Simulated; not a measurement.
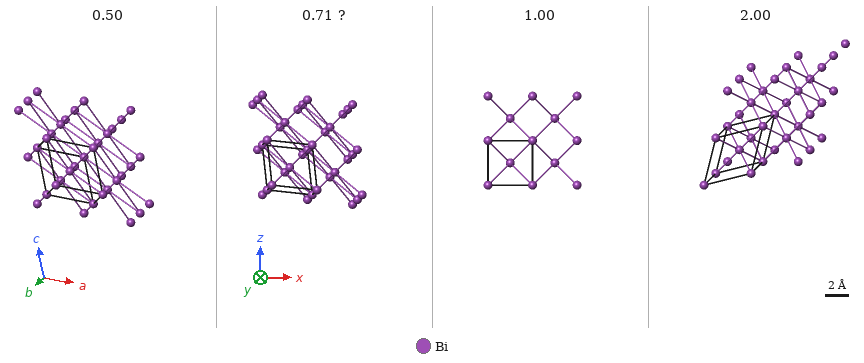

Energy scan for solid Bi (Im-3m), in which the ratio of the cell's length along [111] to its lengths across, counted as 1 for the reference, is changed at fixed volume (a trigonal path), with the atoms kept at their fractional coordinates. x, y and z are the Cartesian axes of the input. The picture is a ball-and-stick view of the conventional cell (2 times the calculation's cell), repeated 2 × 2 × 2 with one cell outlined, seen along the b axis. Lengths and directions refer to the drawn axes.

The calculation used DFT LDA, scalar-relativistic, plane waves, PAW. Settings: plane-wave cutoff 420 eV; k-point mesh 18 × 18 × 18; occupations gaussian; smearing width 0.15 eV; no spin polarisation. Energies (free energies at the smearing named) are counted from the cell as listed in its source, which wasn't relaxed.

| axial ratio over its reference value | energy change (meV/atom) |
| --- | --- |
| 0.50 | 5279 |
| 0.60 | 1885 |
| 0.71 | ? |
| 0.85 | 104 |
| 1.00 | 0 |
| 1.20 | 33 |
| 1.41 | −12 |
| 2.00 | −81 |

Question: Fill in the missing row.

Answer: A straight line between the two neighbours gives 1101 meV/atom. A cubic through the four nearest rows (0.50, 0.60, 0.85, 1.00) gives, with Lagrange weights, (−0.2552)(5279) + (0.8526)(1885) + (0.5104)(104) + (−0.1078)(0) = 313 meV/atom. The calculation gives 654 meV/atom, so the cubic is 341 meV/atom too low and the straight line 447 meV/atom too high, as the curve bends upwards here.

The whole profile:

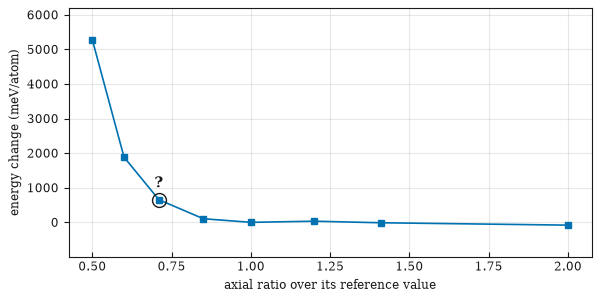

Timing: 8 of the runs behind this (LDA single point) took 1.5 to 5.3 s of wall time each (median 4.4 s), on one thread (processor not recorded). The program was a development build.
